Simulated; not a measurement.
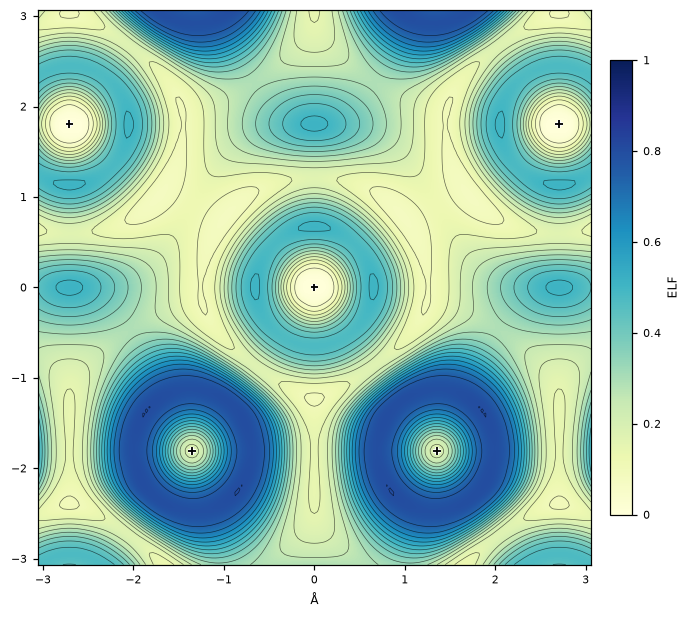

The electron localisation function on a plane through atoms (crosses mark nuclei in the plane).

The calculation used Kohn-Sham DFT of a periodic cell, PBEsol, all-electron PAW datasets made for the crystal.

Candidates:
A. LuH$_{2}$, a = 5.03 Å, b = 5.03 Å, c = 5.03 Å, α = 90.00°, β = 90.00°, γ = 90.00°. Space group Fm-3m; computed pressure about −4 GPa in this cell.
B. HfN, a = 3.13 Å, b = 3.13 Å, c = 5.42 Å, α = 90.00°, β = 90.00°, γ = 120.00°. Space group P6₃/mmc; a cell that goes back to a database of computed crystals (as listed there, or changed since), not necessarily the ambient phase; computed pressure about −2 GPa in this cell.
C. BN, a = 2.55 Å, b = 2.55 Å, c = 4.23 Å, α = 90.00°, β = 90.00°, γ = 120.00°. Space group P6₃mc; a cell that goes back to a database of computed crystals (as listed there, or changed since), not necessarily the ambient phase; computed pressure about −6 GPa in this cell.

**Which system is this?**

Candidate B: HfN on the (110) plane of the conventional cell, which holds Hf and N. Hf–N (2.26 Å): the ELF peaks at about 0.80 in the valence shell of N, 0.7 Å from its nucleus, and drops to about 0.15 between the two atoms; no shared electron pair shows on this line.

Timing: 3 timed runs behind this (inputs of 3 to 4 atoms) took 4.3 to 30 s of wall time each, on 2 threads of Arm Neoverse V1 or Intel Xeon at 2.5 GHz (Skylake/Cascade Lake). Launch command: `dft run input.yaml --threads 2 --pin off --max-ram 8192MiB --backend cpu --events-out ev --progress --plain --runs-dir out`. The hosts were shared with other jobs. The program was a development build.
